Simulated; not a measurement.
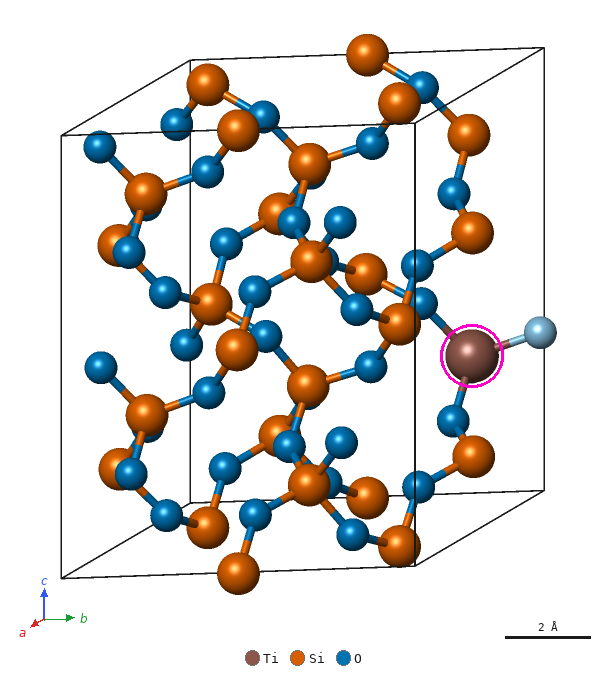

The crystal in a ball-and-stick representation, seen slightly off an axis. The wireframe shows the simulation cell. The neighbours of the ringed atom that lie outside the box are added in fainter colours.

The composition is TiSi17O36.

Question: What are the neighbours of Si?

Answer: Four O in a tetrahedral arrangement at about 1.6 Å.

Question: Describe the circled atom and its bonds.

Answer: It is the only titanium atom in the cell, bonded to four O in a tetrahedral arrangement at about 1.8 Å.

Question: In how many dimensions do the bonds extend?

Answer: The bonds build a three-dimensional framework.

Origin of the cell: a measured structure from the Crystallography Open Database, repeated into a supercell with a point defect put in. The atoms were relaxed in a fixed cell with the program, DFT, PBE, plane-wave PAW, scalar-relativistic, frozen cores.

The run behind this (54 atoms in its input) took 2.1 min on 4 threads of Intel Xeon 6975P-C (Granite Rapids), with a peak memory of 3.4 GiB. The host was shared with other jobs. The program was a development build.
